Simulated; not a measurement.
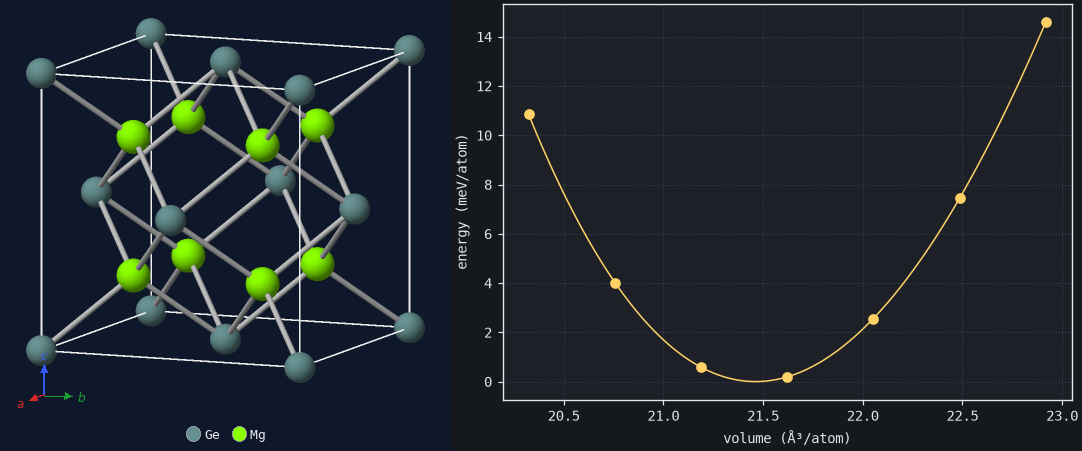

The picture above shows the energy against volume for Mg₂Ge, space group Fm-3m (No. 225). The conventional cell is drawn beside the plot.

The given structure:
```
CELL_PARAMETERS angstrom
0.00000 3.18900 3.18900
3.18900 0.00000 3.18900
3.18900 3.18900 0.00000
ATOMIC_POSITIONS crystal
Ge 0.00000 0.00000 0.00000
Mg 0.75000 0.75000 0.75000
Mg 0.25000 0.25000 0.25000
```

Calculation: all-electron LAPW DFT, no spin polarisation; energies at scaled volumes of the given cell, shape and fractions fixed, counted from the fit's minimum, third-order Birch-Murnaghan fit. Level: PBEsol.

k mesh 7×7×7; occupations Fermi–Dirac; smearing width 0.05 eV; potentials all electron LAPW, scalar relativistic; program settings basis error eV/atom 0.002.

This calculation gives: equilibrium volume 21.46 Å³/atom and bulk modulus 52.7 GPa.

Now the level changes from PBEsol to r2SCAN. The second calculation uses k mesh 7×7×7. Predict the effect.

The equilibrium volume hardly changes (21.46 and 21.50 Å³/atom) and the bulk modulus rises from 52.7 to 55.8 GPa (+5.9 %).

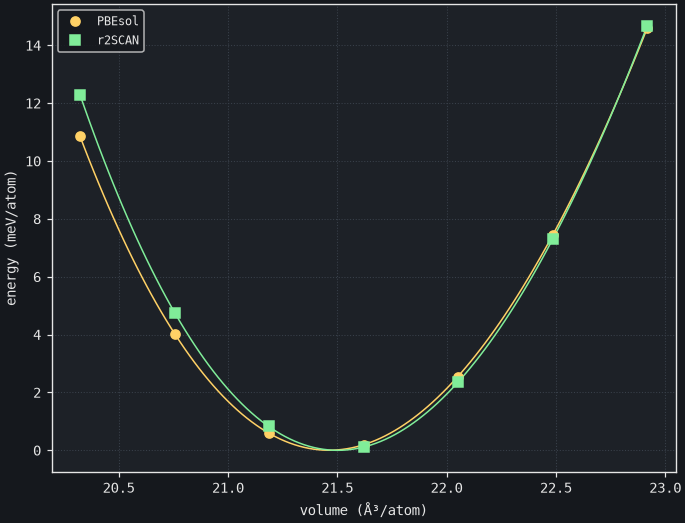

The two results together.

V0 and the bulk modulus come from third-order Birch–Murnaghan fits.

Wall time of the runs with 3 atoms in the input: PBEsol equation of state, 13 s; r2SCAN equation of state, 15 s. They ran on 2 threads of Intel Xeon 6975P-C (Granite Rapids). This isn't a like-for-like benchmark. The hosts were shared, and the program was a development build.
